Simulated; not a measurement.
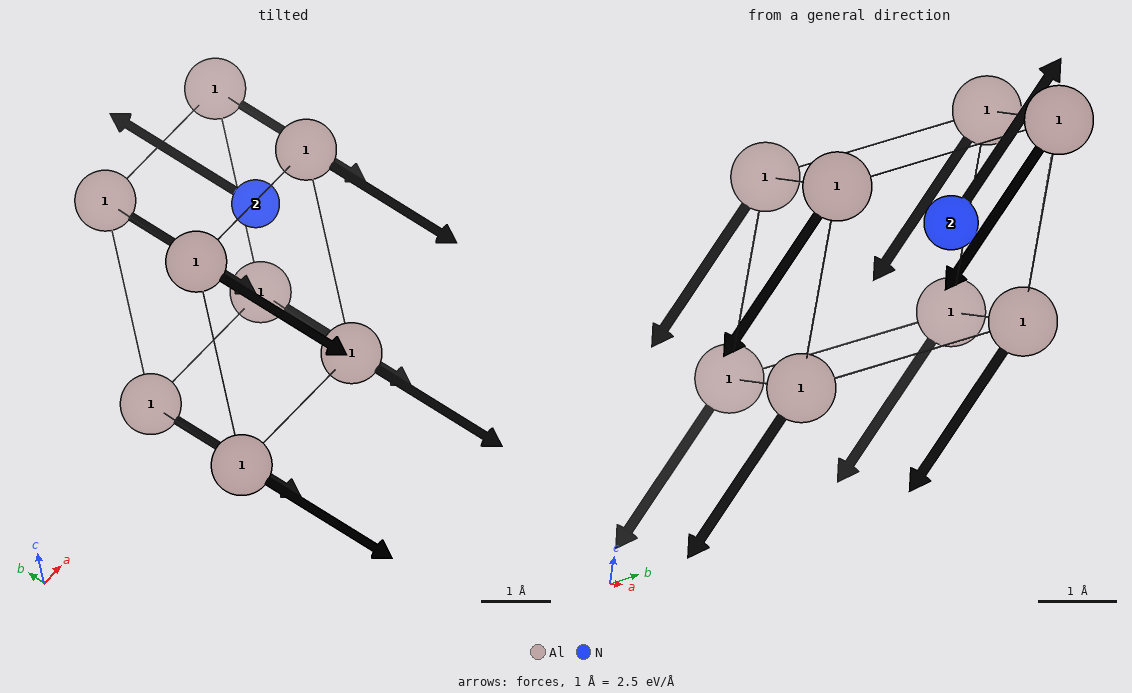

Crystal structure, spheres-only style, seen slightly off an axis and from a general direction. The wireframe shows the simulation cell. The arrows are the computed forces on the atoms.

System: AlN. Run with DFT PBE, scalar-relativistic, plane waves, PAW and these settings: a basis cut at 420 eV, a 10×10×10 grid in reciprocal space, Gaussian smearing of 0.05 eV, no spin polarisation.

Q: Is the structure at a minimum of the energy?

A: No. The atoms still feel forces of up to about 5.7 eV/Å, far above a usual threshold of 0.01 to 0.03 eV/Å.

Q: Which atom feels the largest force?

A: Al1 and N2, about 5.7 eV/Å.

Starting structure: a structure listed in the Materials Project. The cell was then strained or its atoms displaced on purpose. It went into a calculation with the program.

Timing: the PBE single point behind this (2 atoms in its input) took 3.7 s on one thread of Arm Neoverse V1, with a peak memory of 0.3 GiB. The host was shared, and the program was a development build.
